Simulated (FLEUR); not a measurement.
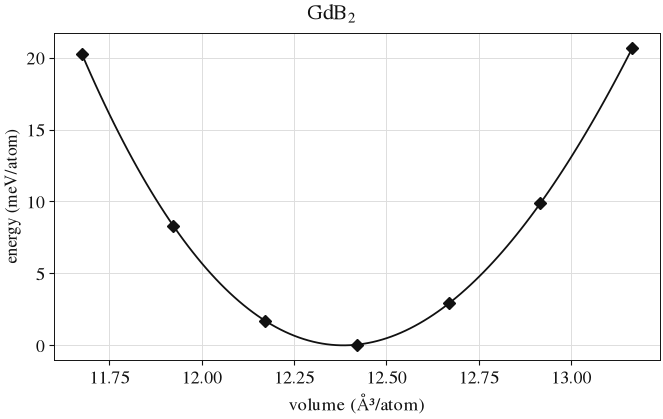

Energy against volume for GdB₂, space group P6/mmm (No. 191).

A third-order Birch–Murnaghan fit gives V0 = 12.38 Å³/atom, B0 = 147 GPa and B′ = 3.4. The energy is 20.25 meV/atom at volume 11.68 Å³/atom and 20.66 meV/atom at 13.17 Å³/atom; the lowest computed point is at volume 12.42 Å³/atom (0.04 meV/atom), in a single well.

How it was computed, with FLEUR MaX-R8.1 (patched build s14): all-electron LAPW DFT, collinear spins; energies at scaled volumes of the given cell, shape and fractions fixed, counted from the fit's minimum, third-order Birch-Murnaghan fit. Level: PBE, collinear spin.

- k mesh: 9×9×7
- occupations: Fermi–Dirac
- smearing width: 0.05 eV
- potentials: all electron
- program settings: basis FLAPW, kmax 4.32 1/bohr

Cell as given: a = 3.302 Å, b = 3.302 Å, c = 3.946 Å, α = 90.00°, β = 90.00°, γ = 120.00°; 3 atoms.

Caveats: the atomic fractions, and in a volume scan the shape, are frozen while scaling, which makes layered, chain and framework solids too stiff.
